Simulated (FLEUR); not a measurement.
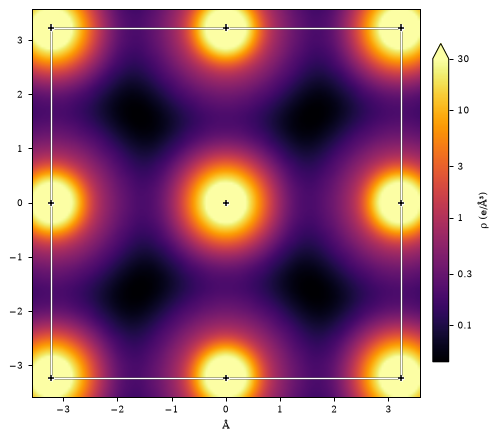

The total electron density on a plane through atoms (crosses mark nuclei in the plane).

The calculation used FLEUR MaX-R8.1 (patched build s14), Kohn-Sham DFT of a periodic cell, PBE, all-electron.

Candidates:
A. TePb, a = 6.46 Å, b = 6.46 Å, c = 6.46 Å, α = 90.00°, β = 90.00°, γ = 90.00°. Space group Fm-3m.
B. Au, a = 4.07 Å, b = 4.07 Å, c = 4.07 Å, α = 90.00°, β = 90.00°, γ = 90.00°. Space group Fm-3m.
C. AlN, a = 3.31 Å, b = 3.31 Å, c = 4.19 Å, α = 90.00°, β = 90.00°, γ = 120.00°. Space group P6₃/mmc; a cell that goes back to a database of computed crystals (as listed there, or changed since), not necessarily the ambient phase.

> Which system is this?

Candidate A: TePb on the (100) plane of the conventional cell, which holds Pb and Te. Te–Pb (3.23 Å): ρ is about 0.2 e/Å³ halfway.

Wall times: PBE single point (2 runs), 2.7 to 57 s each on 1 to 2 threads; PBE band structure (2 atoms), 67 s on one thread. They ran on various AMD EPYC and Intel Xeon processors. Each time covers all that its run computed. The hosts were shared with other jobs, which can slow a run.
